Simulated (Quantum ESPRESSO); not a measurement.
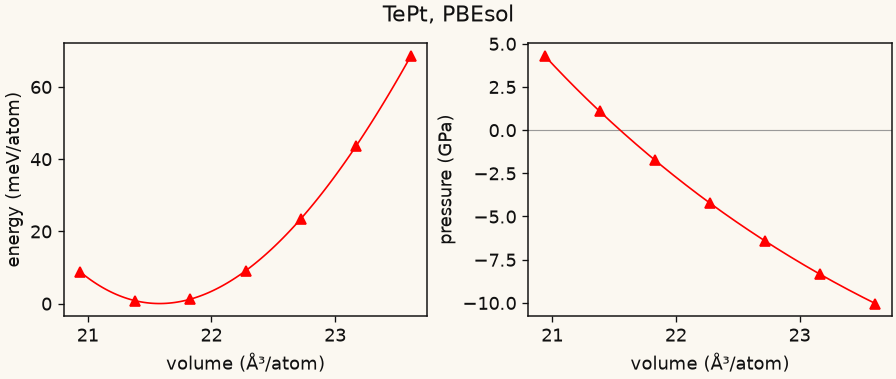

The plot gives the computed energy and pressure against volume for TePt, space group P6_3/mmc (No. 194).

Starting cell:
```cif
data_structure
_symmetry_space_group_name_H-M 'P 1'
_symmetry_Int_Tables_number 1
_cell_length_a 4.2629
_cell_length_b 4.2629
_cell_length_c 5.6618
_cell_angle_alpha 90.000
_cell_angle_beta 90.000
_cell_angle_gamma 120.000
_cell_volume 89.10
loop_
_atom_site_label
_atom_site_type_symbol
_atom_site_fract_x
_atom_site_fract_y
_atom_site_fract_z
_atom_site_occupancy
Pt1 Pt 0.00000 0.00000 0.00000 1
Pt2 Pt 0.00000 0.00000 0.50000 1
Te1 Te 0.33333 0.66667 0.25000 1
Te2 Te 0.66667 0.33333 0.75000 1
```

How it was computed, with Quantum ESPRESSO 7.5: plane-wave DFT, no spin polarisation; energies at scaled volumes of the given cell, shape and fractions fixed, counted from the fit's minimum, third-order Birch-Murnaghan fit. Level: PBEsol.

- k mesh: 7×7×5
- occupations: Fermi–Dirac
- smearing width: 0.05 eV
- potentials: GBRV 1.5 PBEsol
- wave cutoff: 612.3 eV
- density cutoff: 4898 eV

**How stiff is the solid, and where is its volume at rest?**

A third-order Birch–Murnaghan fit gives V0 = 21.58 Å³/atom, B0 = 138 GPa and B′ = 5.2.

**What does the pressure do across the range?**

It falls from 4.30 GPa at volume 20.94 Å³/atom to −10.04 GPa at 23.61 Å³/atom, and changes sign near 21.56 Å³/atom.

Limits of the calculation: spin-orbit coupling left out, heavy elements; the atomic fractions, and in a volume scan the shape, are frozen while scaling, which makes layered, chain and framework solids too stiff.

Cost: the PBEsol equation of state behind this (4 atoms in its input) took 3.6 min on 2 MPI ranks of Arm Neoverse V1. Launch command: `OMP_NUM_THREADS=1 mpirun -n 2 pw.x -nk 2 -in pw.in > pw.out`. The host was shared with other jobs.
